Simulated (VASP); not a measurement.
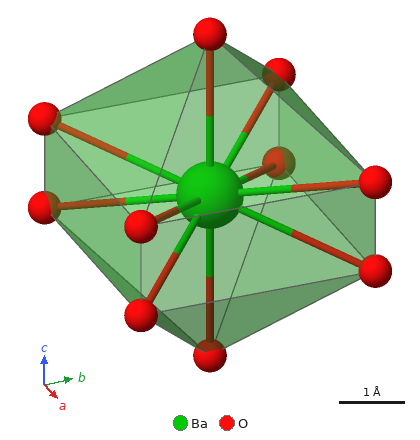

Coordination of Ba in BaO2 (I4/mmm). Shape measures S are computed against regular polyhedra or, for capped shapes, the nearer of the equal-edge and equal-bond forms. Origin: coordinates from a relaxation with VASP, VASP Kohn-Sham DFT of a periodic cell, vdW-DF, VASP PAW PBE potentials, recommended.

What geometry does the central atom have?

BaO10: a strongly distorted bicapped cube (coordination number 10, S = 4.70; next best bicapped square antiprism, S = 12.5).

How long are the bonds?

2 × Ba–O 2.79 Å and 8 × Ba–O 2.87 Å. The next neighbour, not counted, lies at 3.91 Å.

The vdW-DF cell relaxation behind this (3 atoms in its input) took 9.4 min on one MPI rank of Intel Xeon 6975P-C (Granite Rapids). The command was `mpirun -np 1 vasp_std > vasp.out`. The host was shared, so the time is rough.
